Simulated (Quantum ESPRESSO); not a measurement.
# Run report: ZrSe2, relaxation of cell and atoms (part 2 of 3)

The same run, continued: ZrSe2 (P-3m1, 3 atoms in the cell); Kohn-Sham DFT of a periodic cell, LDA, PseudoDojo 0.4.1 SR LDA standard, no spin polarisation (Quantum ESPRESSO 7.5); cutoff 1170.09 eV, 8×8×5 k-mesh, fermi-dirac of 0.05 eV. The structure derives from an entry of the Crystallography Open Database.

Geometry of the input (Å; fractional positions):
```
3.7980  0.0000  0.0000
-1.8990  3.2892  0.0000
0.0000  0.0000  6.1920
Zr 0.0000  0.0000  0.0000
Se 0.6667  0.3333  0.7500
Se 0.3333  0.6667  0.2500
```

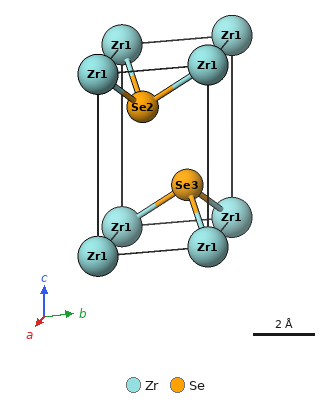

Fig. 1: The structure (ball-and-stick view of the cell of the calculation, seen slightly off an axis; atoms are numbered from 1 in the order of the input).

## The program's output, continued
```
   -40.5232 -38.2987 -38.2987 -38.2985 -38.2974 -38.2886 -38.2885 -38.2883
   -38.2882 -38.2839 -38.2838 -18.6170 -18.6034 -18.5405  -3.8128  -3.4391
     4.8645   5.4775   6.2575   6.4189   7.7815   8.0320   9.5404  10.9394
    11.5993  12.2613  13.0191  15.2231  15.5626  17.2756  18.4165

          k = 0.0000 0.4330 0.0000 (  7018 PWs)   bands (ev):

   -40.5198 -38.2988 -38.2987 -38.2983 -38.2962 -38.2885 -38.2885 -38.2883
   -38.2880 -38.2838 -38.2837 -18.6816 -18.5882 -18.5548  -3.5947  -3.2653
     4.6168   5.5858   5.8633   6.3428   7.2156   7.4690   9.3971  11.1382
    11.4798  13.4623  13.6788  15.2079  15.7212  16.9848  18.0914

          k = 0.0000 0.4330 0.1227 (  7016 PWs)   bands (ev):

   -40.5198 -38.2988 -38.2986 -38.2983 -38.2963 -38.2885 -38.2885 -38.2883
   -38.2880 -38.2838 -38.2837 -18.6816 -18.5883 -18.5548  -3.6446  -3.2017
     4.4726   5.1885   6.1948   6.2500   7.6288   7.7683   9.3030  11.1485
    11.6331  13.0476  13.3881  14.6009  15.1001  18.0533  18.2830

          k = 0.0000 0.4330 0.2453 (  7022 PWs)   bands (ev):

   -40.5198 -38.2988 -38.2985 -38.2984 -38.2962 -38.2886 -38.2884 -38.2883
   -38.2881 -38.2837 -38.2837 -18.6816 -18.5883 -18.5548  -3.6237  -3.2229
     4.4056   5.0643   6.1943   6.4467   7.7234   7.9240   9.2187  11.1869
    11.5725  13.1151  13.1798  14.3434  14.8417  17.3102  19.1813

          k = 0.0000-0.5774 0.0000 (  7020 PWs)   bands (ev):

   -40.5185 -38.2988 -38.2986 -38.2982 -38.2958 -38.2885 -38.2884 -38.2883
   -38.2880 -38.2837 -38.2836 -18.7085 -18.5815 -18.5607  -3.4783  -3.2120
     4.1807   5.8707   6.1238   6.3075   6.6655   7.4510   9.3150  11.2520
    11.5851  13.5865  13.8730  14.6170  15.8657  17.1349  17.5490

          k = 0.0000-0.5774 0.1227 (  7026 PWs)   bands (ev):

   -40.5185 -38.2989 -38.2986 -38.2982 -38.2958 -38.2885 -38.2884 -38.2883
   -38.2880 -38.2837 -38.2836 -18.7085 -18.5815 -18.5607  -3.5165  -3.1670
     4.1524   5.4903   6.2386   6.2570   7.1031   7.5666   9.2769  11.2509
    11.5808  13.6509  13.6597  14.3231  15.4348  17.3248  17.9764

          k = 0.0000-0.5774 0.2453 (  7016 PWs)   bands (ev):

   -40.5185 -38.2989 -38.2985 -38.2983 -38.2957 -38.2885 -38.2884 -38.2882
   -38.2881 -38.2837 -38.2836 -18.7085 -18.5816 -18.5607  -3.5629  -3.1092
     4.0952   5.2290   6.1459   6.2808   7.7324   7.7387   9.1475  11.2487
    11.5723  13.3361  13.6737  14.1339  15.0173  16.2501  18.7825

          k = 0.1250 0.2165 0.0000 (  7055 PWs)   bands (ev):

   -40.5241 -38.2989 -38.2986 -38.2986 -38.2976 -38.2886 -38.2886 -38.2882
   -38.2882 -38.2840 -38.2838 -18.6099 -18.5926 -18.5394  -4.0735  -3.2494
     4.7085   5.6684   6.1692   6.6629   7.4921   8.4701   9.9902  10.5263
    11.0056  12.6811  13.0798  15.4719  16.1200  17.2518  17.9414

          k = 0.1250 0.2165 0.1227 (  7033 PWs)   bands (ev):

   -40.5241 -38.2988 -38.2987 -38.2985 -38.2976 -38.2886 -38.2885 -38.2882
   -38.2882 -38.2839 -38.2838 -18.6100 -18.5926 -18.5394  -4.0140  -3.3263
     4.8115   5.6844   6.1315   6.6998   7.4949   8.2681  10.0433  10.4283
    11.2040  12.7893  12.8151  15.7143  16.1326  17.3015  17.4484

          k = 0.1250 0.2165 0.2453 (  7037 PWs)   bands (ev):

   -40.5241 -38.2988 -38.2987 -38.2985 -38.2977 -38.2886 -38.2885 -38.2882
   -38.2882 -38.2839 -38.2838 -18.6101 -18.5926 -18.5394  -3.8736  -3.4943
     5.0378   5.5567   6.1666   6.8806   7.4362   7.8801  10.1163  10.3738
    11.5073  12.4194  12.9041  16.0821  16.2354  17.1392  17.2637

          k = 0.1250 0.3608 0.0000 (  7024 PWs)   bands (ev):

   -40.5208 -38.2989 -38.2986 -38.2984 -38.2965 -38.2886 -38.2885 -38.2882
   -38.2881 -38.2838 -38.2837 -18.6521 -18.5938 -18.5604  -3.6937  -3.2793
     5.1442   5.4306   5.6402   6.3357   6.9665   7.7608   9.9157  10.9074
    11.4335  12.6088  13.8150  16.0276  16.4351  16.8028  17.8592

          k = 0.1250 0.3608 0.1227 (  7025 PWs)   bands (ev):

   -40.5208 -38.2988 -38.2985 -38.2985 -38.2965 -38.2886 -38.2885 -38.2883
   -38.2881 -38.2838 -38.2837 -18.6520 -18.5939 -18.5604  -3.6896  -3.2799
     4.8843   5.2493   6.0408   6.2785   7.1112   7.9693   9.7937  10.9749
    11.5678  12.4374  13.3915  15.5795  15.9940  17.0744  18.2129

          k = 0.1250 0.3608 0.2453 (  7033 PWs)   bands (ev):

   -40.5208 -38.2988 -38.2986 -38.2985 -38.2965 -38.2886 -38.2884 -38.2882
   -38.2881 -38.2838 -38.2837 -18.6520 -18.5940 -18.5604  -3.6133  -3.3630
     4.7906   5.1147   6.2623   6.4792   7.1321   7.8814   9.8176  10.8386
    11.5683  12.6853  12.9926  15.4010  15.8312  17.6951  17.8674

          k = 0.1250 0.5052 0.0000 (  7036 PWs)   bands (ev):

   -40.5185 -38.2988 -38.2986 -38.2983 -38.2957 -38.2885 -38.2884 -38.2883
   -38.2880 -38.2837 -38.2836 -18.6932 -18.5823 -18.5758  -3.4472  -3.2449
     4.4392   5.5649   6.1345   6.2986   6.7797   7.0399   9.8862  11.1832
    11.4838  13.0266  13.6708  15.6496  15.8219  16.8686  18.2851

          k = 0.1250 0.5052 0.1227 (  7021 PWs)   bands (ev):

   -40.5185 -38.2988 -38.2986 -38.2983 -38.2957 -38.2885 -38.2884 -38.2883
   -38.2880 -38.2837 -38.2836 -18.6931 -18.5823 -18.5758  -3.5046  -3.1786
     4.3830   5.2604   6.1550   6.3897   6.9277   7.3943   9.7466  11.2423
    11.4865  12.8963  13.6097  15.1143  15.7808  16.7695  18.2985

          k = 0.1250 0.5052 0.2453 (  7026 PWs)   bands (ev):

   -40.5185 -38.2988 -38.2985 -38.2984 -38.2957 -38.2885 -38.2884 -38.2882
   -38.2881 -38.2837 -38.2836 -18.6931 -18.5824 -18.5758  -3.5225  -3.1564
     4.3399   5.1065   6.1196   6.4602   7.0905   7.6496   9.6086  11.1959
    11.4456  12.9707  13.7811  14.6337  15.3416  17.1548  17.8263

          k = 0.2500 0.4330 0.0000 (  7035 PWs)   bands (ev):

   -40.5185 -38.2988 -38.2985 -38.2985 -38.2957 -38.2885 -38.2884 -38.2882
   -38.2881 -38.2837 -38.2836 -18.6716 -18.5992 -18.5809  -3.3997  -3.2941
     4.8712   5.4055   5.8210   6.1701   6.4644   7.3509  10.3130  11.1570
    11.3868  12.4792  13.7134  15.4679  16.9988  17.8455  17.8458

          k = 0.2500 0.4330 0.1227 (  7019 PWs)   bands (ev):

   -40.5185 -38.2988 -38.2985 -38.2984 -38.2957 -38.2885 -38.2884 -38.2882
   -38.2881 -38.2837 -38.2836 -18.6716 -18.5992 -18.5809  -3.4023  -3.2907
     4.8392   5.1984   5.9621   6.3096   6.5383   7.3216  10.3030  10.9572
    11.4024  12.6263  13.7523  15.7529  16.3409  17.2761  18.1142

          k = 0.2500 0.4330 0.2453 (  7028 PWs)   bands (ev):

   -40.5185 -38.2988 -38.2986 -38.2985 -38.2956 -38.2885 -38.2884 -38.2882
   -38.2881 -38.2837 -38.2836 -18.6715 -18.5992 -18.5810  -3.4063  -3.2855
     4.7951   4.9950   6.1301   6.3709   6.7352   7.2927  10.3153  10.6535
    11.4084  12.8894  13.7530  15.6977  16.2955  17.2015  17.3148

          k = 0.2500 0.5774 0.0000 (  7034 PWs)   bands (ev):

   -40.5175 -38.2987 -38.2986 -38.2984 -38.2954 -38.2885 -38.2884 -38.2883
   -38.2881 -38.2837 -38.2836 -18.6726 -18.6206 -18.5774  -3.3184  -3.2501
     4.7466   5.2945   5.6625   6.4424   6.4530   7.0753  10.3859  11.3097
    11.3248  12.7426  13.1492  15.2742  16.9940  17.9823  18.2516

          k = 0.2500 0.5774 0.1227 (  7024 PWs)   bands (ev):

   -40.5175 -38.2987 -38.2986 -38.2984 -38.2953 -38.2885 -38.2884 -38.2882
   -38.2881 -38.2837 -38.2836 -18.6726 -18.6206 -18.5774  -3.3381  -3.2306
     4.7563   5.2130   5.6714   6.5084   6.5501   7.0206  10.3441  11.1460
    11.2941  12.8631  13.4501  15.5430  16.6908  17.2516  18.0403

          k = 0.2500 0.5774 0.2453 (  7022 PWs)   bands (ev):

   -40.5175 -38.2988 -38.2986 -38.2985 -38.2952 -38.2885 -38.2884 -38.2882
   -38.2881 -38.2836 -38.2836 -18.6725 -18.6205 -18.5775  -3.3598  -3.2091
     4.7558   5.1136   5.7752   6.3760   6.7149   7.0698  10.2554  11.0343
    11.1435  13.1614  13.9694  15.5125  16.3135  16.8738  17.7193

          k = 0.0000 0.1443-0.1227 (  7059 PWs)   bands (ev):

   -40.5265 -38.2989 -38.2988 -38.2985 -38.2984 -38.2886 -38.2886 -38.2882
   -38.2882 -38.2840 -38.2839 -18.6212 -18.5483 -18.5262  -4.2530  -3.3250
     4.5604   5.8399   6.2055   7.6113   8.1448   8.2682   9.8440  10.3062
    10.7933  12.5893  13.3648  14.5919  15.0324  17.6962  18.2252

          k = 0.0000 0.1443-0.2453 (  7053 PWs)   bands (ev):

   -40.5265 -38.2990 -38.2987 -38.2985 -38.2985 -38.2886 -38.2886 -38.2883
   -38.2882 -38.2840 -38.2839 -18.6213 -18.5483 -18.5262  -4.1013  -3.5241
     5.1350   5.6684   6.2160   7.3531   7.7374   8.1134   9.8290  10.2991
    11.1032  12.5808  13.4367  15.2015  15.5224  17.3531  17.8296

          k = 0.0000 0.2887-0.1227 (  7045 PWs)   bands (ev):

   -40.5232 -38.2988 -38.2988 -38.2984 -38.2973 -38.2886 -38.2885 -38.2882
   -38.2882 -38.2839 -38.2838 -18.6171 -18.6032 -18.5405  -3.8891  -3.3559
     5.0431   5.4690   6.2587   6.3650   7.5893   7.8116   9.6198  10.8730
    10.9944  13.0805  13.4550  15.3526  16.4814  17.5314  18.1808

          k = 0.0000 0.2887-0.2453 (  7038 PWs)   bands (ev):

   -40.5232 -38.2988 -38.2988 -38.2984 -38.2973 -38.2886 -38.2885 -38.2882
   -38.2882 -38.2839 -38.2838 -18.6171 -18.6033 -18.5405  -3.7559  -3.5055
     5.0199   5.4533   6.3238   6.4802   7.6500   7.6932   9.5762  10.9178
    11.2409  12.6766  13.2920  15.4025  16.2011  17.2547  18.3647

          k = 0.0000 0.4330-0.1227 (  7016 PWs)   bands (ev):

   -40.5198 -38.2989 -38.2987 -38.2982 -38.2962 -38.2886 -38.2884 -38.2882
   -38.2881 -38.2838 -38.2837 -18.6816 -18.5882 -18.5548  -3.5044  -3.3642
     4.6286   5.5049   6.1996   6.3338   6.9285   7.4742   9.4010  11.1641
    11.3516  13.6341  14.0144  14.5816  16.1746  16.9839  18.2093

          k = 0.0000 0.4330-0.2453 (  7022 PWs)   bands (ev):

   -40.5198 -38.2989 -38.2986 -38.2983 -38.2962 -38.2886 -38.2884 -38.2882
   -38.2881 -38.2837 -38.2837 -18.6816 -18.5883 -18.5548  -3.5435  -3.3169
     4.5007   5.1853   6.2378   6.5077   7.3734   7.6343   9.3161  11.1953
    11.3923  13.3212  13.6747  14.3774  15.4930  16.6541  19.2597

          k =-0.1250 0.3608-0.1227 (  7025 PWs)   bands (ev):

   -40.5208 -38.2989 -38.2987 -38.2984 -38.2965 -38.2886 -38.2884 -38.2882
   -38.2881 -38.2838 -38.2837 -18.6520 -18.5939 -18.5604  -3.6225  -3.3593
     5.0897   5.3239   5.9117   6.4717   6.9128   7.5445  10.0247  10.6860
    11.4397  12.8502  13.7069  15.6705  16.8570  17.4478  17.5948

          k =-0.1250 0.3608-0.2453 (  7033 PWs)   bands (ev):

   -40.5208 -38.2988 -38.2987 -38.2984 -38.2965 -38.2886 -38.2884 -38.2882
   -38.2882 -38.2838 -38.2837 -18.6520 -18.5940 -18.5604  -3.5147  -3.4692
     4.8838   5.1513   6.2662   6.5894   6.9959   7.5940   9.9660  10.6678
    11.5026  12.8485  13.2061  15.6071  16.3202  17.2865  17.9476

          k =-0.1250 0.5052-0.1227 (  7021 PWs)   bands (ev):

   -40.5185 -38.2988 -38.2986 -38.2983 -38.2957 -38.2885 -38.2884 -38.2882
   -38.2881 -38.2837 -38.2836 -18.6931 -18.5823 -18.5758  -3.4305  -3.2628
     4.4369   5.4500   6.2255   6.3444   6.7911   7.0740   9.8774  11.0925
    11.4563  13.0700  13.9643  14.9957  16.1982  17.0900  17.7063

          k =-0.1250 0.5052-0.2453 (  7026 PWs)   bands (ev):

   -40.5185 -38.2989 -38.2986 -38.2984 -38.2957 -38.2885 -38.2884 -38.2882
   -38.2881 -38.2837 -38.2836 -18.6931 -18.5824 -18.5758  -3.4888  -3.1963
     4.3720   5.1911   6.1724   6.4106   7.0364   7.4485   9.7078  11.0971
    11.4405  12.9964  14.2142  14.5041  15.5820  16.8149  18.1910

     the Fermi energy is     8.9693 ev

!    total energy              =    -586.38570627 Ry
     estimated scf accuracy    <          2.8E-11 Ry
     smearing contrib. (-TS)   =      -0.00005514 Ry
     internal energy E=F+TS    =    -586.38565114 Ry

     The total energy is F=E-TS. E is the sum of the following terms:
     one-electron contribution =    -324.87932244 Ry
     hartree contribution      =     171.63408266 Ry
     xc contribution           =    -115.38361736 Ry
     ewald contribution        =    -317.75679400 Ry

     convergence has been achieved in  10 iterations

     Forces acting on atoms (cartesian axes, Ry/au):

     atom    1 type  1   force =     0.00000000    0.00000000    0.00000000
     atom    2 type  2   force =    -0.00000000   -0.00000000    0.00302598
     atom    3 type  2   force =    -0.00000000   -0.00000000   -0.00302598

     Total force =     0.004279     Total SCF correction =     0.000056

     Computing stress (Cartesian axis) and pressure

          total   stress  (Ry/bohr**3)                   (kbar)     P=      -31.32
  -0.00025453   0.00000000   0.00000000          -37.44        0.00        0.00
  -0.00000000  -0.00025453   0.00000000           -0.00      -37.44        0.00
   0.00000000   0.00000000  -0.00012967            0.00        0.00      -19.07

     BFGS Geometry Optimization
     Energy error            =      2.0E-03 Ry
     Gradient error          =      3.0E-03 Ry/Bohr
     Cell gradient error     =      3.7E+01 kbar

     number of scf cycles    =   1
     number of bfgs steps    =   0

     enthalpy           new  =    -586.3857062744 Ry

     new trust radius        =       0.0290765770 bohr
     new conv_thr            =       0.0000000006 Ry

     new unit-cell volume =    513.70437 a.u.^3 (    76.12313 Ang^3 )
     density =      5.43527 g/cm^3

CELL_PARAMETERS (angstrom)
   3.773832363  -0.000000000   0.000000000
  -1.886916181   3.268234696   0.000000000
   0.000000000   0.000000000   6.171927483

ATOMIC_POSITIONS (crystal)
Zr               0.0000000000        0.0000000000        0.0000000000
Se               0.6666666667        0.3333333333        0.7502586046
Se               0.3333333333        0.6666666667        0.2497413954

     NEW-OLD atomic charge density approx. for the potential
     New effective cutoffs (rho, wfc):  348.05   87.10

     Self-consistent Calculation

[... 89 further cycles ...]
     iteration #  2     ecut=    86.00 Ry     beta= 0.50
     Davidson diagonalization with overlap
     ethr =  2.16E-04,  avg # of iterations =  2.0

     total energy              =    -586.38386608 Ry
     estimated scf accuracy    <       0.01991571 Ry

     iteration #  3     ecut=    86.00 Ry     beta= 0.50
     Davidson diagonalization with overlap
     ethr =  4.53E-05,  avg # of iterations =  2.0

     total energy              =    -586.38743748 Ry
     estimated scf accuracy    <       0.02157316 Ry

     iteration #  4     ecut=    86.00 Ry     beta= 0.50
     Davidson diagonalization with overlap
     ethr =  4.53E-05,  avg # of iterations =  1.6

     total energy              =    -586.39035206 Ry
     estimated scf accuracy    <       0.00054087 Ry

     iteration #  5     ecut=    86.00 Ry     beta= 0.50
     Davidson diagonalization with overlap
     ethr =  1.23E-06,  avg # of iterations =  3.4

     total energy              =    -586.39038297 Ry
     estimated scf accuracy    <       0.00003357 Ry

     iteration #  6     ecut=    86.00 Ry     beta= 0.50
     Davidson diagonalization with overlap
     ethr =  7.63E-08,  avg # of iterations =  2.0

     total energy              =    -586.39038985 Ry
     estimated scf accuracy    <       0.00000442 Ry

     iteration #  7     ecut=    86.00 Ry     beta= 0.50
     Davidson diagonalization with overlap
     ethr =  1.00E-08,  avg # of iterations =  2.1

     total energy              =    -586.39039074 Ry
     estimated scf accuracy    <       0.00000022 Ry

     iteration #  8     ecut=    86.00 Ry     beta= 0.50
     Davidson diagonalization with overlap
     ethr =  5.11E-10,  avg # of iterations =  2.6

     total energy              =    -586.39039079 Ry
     estimated scf accuracy    <          1.6E-09 Ry

     iteration #  9     ecut=    86.00 Ry     beta= 0.50
     Davidson diagonalization with overlap
     ethr =  3.58E-12,  avg # of iterations =  4.8

     total energy              =    -586.39039079 Ry
     estimated scf accuracy    <          2.4E-10 Ry

     iteration # 10     ecut=    86.00 Ry     beta= 0.50
     Davidson diagonalization with overlap
     ethr =  5.45E-13,  avg # of iterations =  2.0

     total energy              =    -586.39039079 Ry
     estimated scf accuracy    <          8.9E-11 Ry

     iteration # 11     ecut=    86.00 Ry     beta= 0.50
     Davidson diagonalization with overlap
     ethr =  2.02E-13,  avg # of iterations =  1.9

     End of self-consistent calculation

          k = 0.0000 0.0000 0.0000 (  6411 PWs)   bands (ev):
```

The LDA cell relaxation behind this (3 atoms in its input) took 31 min of wall time on one thread of Arm Neoverse V1. The command was `OMP_NUM_THREADS=1 pw.x -in pw.in > pw.out`. The host was shared, so the time is rough.
